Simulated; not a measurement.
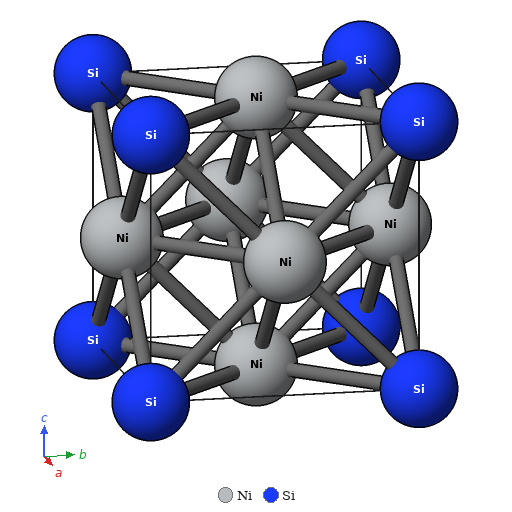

System: SiNi₃, space group Pm-3m (No. 221). The picture shows the conventional cell.

Structure:
```cif
data_structure
_symmetry_space_group_name_H-M 'P 1'
_symmetry_Int_Tables_number 1
_cell_length_a 3.5420
_cell_length_b 3.5420
_cell_length_c 3.5420
_cell_angle_alpha 90.000
_cell_angle_beta 90.000
_cell_angle_gamma 90.000
_cell_volume 44.44
loop_
_atom_site_label
_atom_site_type_symbol
_atom_site_fract_x
_atom_site_fract_y
_atom_site_fract_z
_atom_site_occupancy
Ni1 Ni 0.50000 0.50000 0.00000 1
Ni2 Ni 0.50000 0.00000 0.50000 1
Ni3 Ni 0.00000 0.50000 0.50000 1
Si1 Si 0.00000 0.00000 0.00000 1
```

Method: plane-wave DFT, collinear spins; energies at scaled volumes of the given cell, shape and fractions fixed, counted from the fit's minimum, third-order Birch-Murnaghan fit. Level: PBE, collinear spin.

k mesh 8×8×8; occupations Fermi–Dirac; smearing width 0.05 eV; potentials built-in PAW; wave cutoff 420 eV; density cutoff 1680 eV.

Predict the energy against volume. The volume takes the values 10.44, 10.66, 10.89, 11.11, 11.33, 11.55, 11.78 Å³/atom.

A third-order Birch–Murnaghan fit gives V0 = 10.78 Å³/atom, B0 = 214 GPa and B′ = 4.8. The energy is 7.37 meV/atom at volume 10.44 Å³/atom and 51.92 meV/atom at 11.78 Å³/atom; the lowest computed point is at volume 10.89 Å³/atom (0.73 meV/atom).

```tsv
volume (Å³/atom)	energy (meV/atom)
10.44	7.37
10.66	0.80
10.89	0.73
11.11	6.41
11.33	17.22
11.55	32.55
11.78	51.92
```

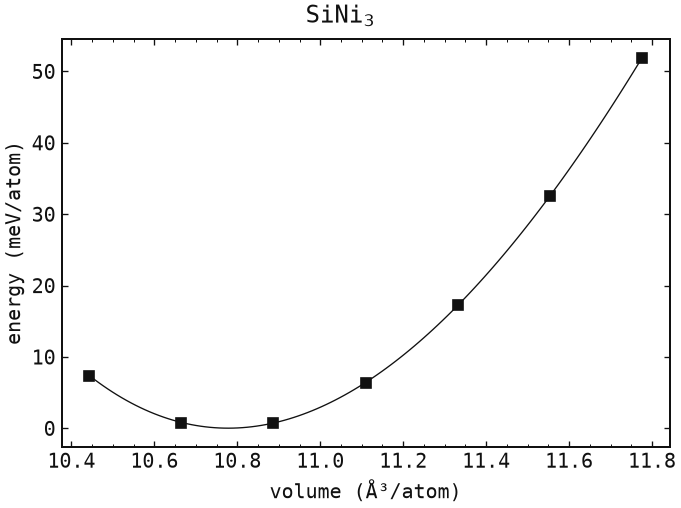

Run time: the PBE equation of state behind this (4 atoms in its input) took 43 s on 2 threads of Arm Neoverse V2. The host was shared, and the program was a development build.
